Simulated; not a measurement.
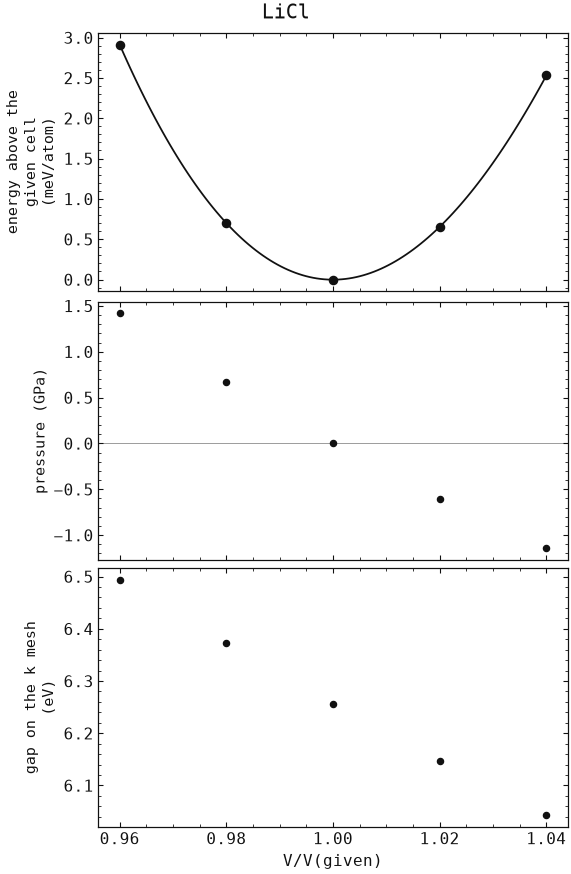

Plotted: energy above the given cell, pressure and gap on the k mesh against V/V(given) for LiCl, space group Fm-3m (No. 225).

Cell as given: a = 3.642 Å, b = 3.642 Å, c = 3.642 Å, α = 60.00°, β = 60.00°, γ = 60.00°; 2 atoms.

Computed with an electronic-structure code: plane-wave density functional theory, PAW datasets, Gaussian smearing 0.05 eV: equation of state, the given cell scaled in volume with shape and atoms relaxed at each volume (as far as symmetry leaves them free); third-order Birch-Murnaghan fit. Level: PBE, no spin polarisation.

- PAW set: soft_2
- wave cutoff: 420 eV
- k mesh: 12×12×12
- symmetry use: detected

V(given) is 17.08 Å³/atom.

Tabulate the plotted points.

```json
{"V/V(given)": "0.96", "energy above the given cell (meV/atom)": "2.91", "pressure (GPa)": "1.417", "gap on the k mesh (eV)": "6.493"}
{"V/V(given)": "0.98", "energy above the given cell (meV/atom)": "0.70", "pressure (GPa)": "0.671", "gap on the k mesh (eV)": "6.372"}
{"V/V(given)": "1.00", "energy above the given cell (meV/atom)": "0.00", "pressure (GPa)": "0.000", "gap on the k mesh (eV)": "6.256"}
{"V/V(given)": "1.02", "energy above the given cell (meV/atom)": "0.65", "pressure (GPa)": "-0.603", "gap on the k mesh (eV)": "6.147"}
{"V/V(given)": "1.04", "energy above the given cell (meV/atom)": "2.53", "pressure (GPa)": "-1.146", "gap on the k mesh (eV)": "6.043"}
```

Timing: 5 of the runs behind this (PBE single point; inputs of 2 atoms) took 0.51 to 3.6 s of wall time each (median 0.58 s), on 4 threads of Arm Neoverse V1. Launch command: `dft run input.yaml --threads 4 --pin off --max-ram 7168MiB --backend cpu --events-out ev --progress --plain --runs-dir out`. The hosts were shared, and the program was a development build.
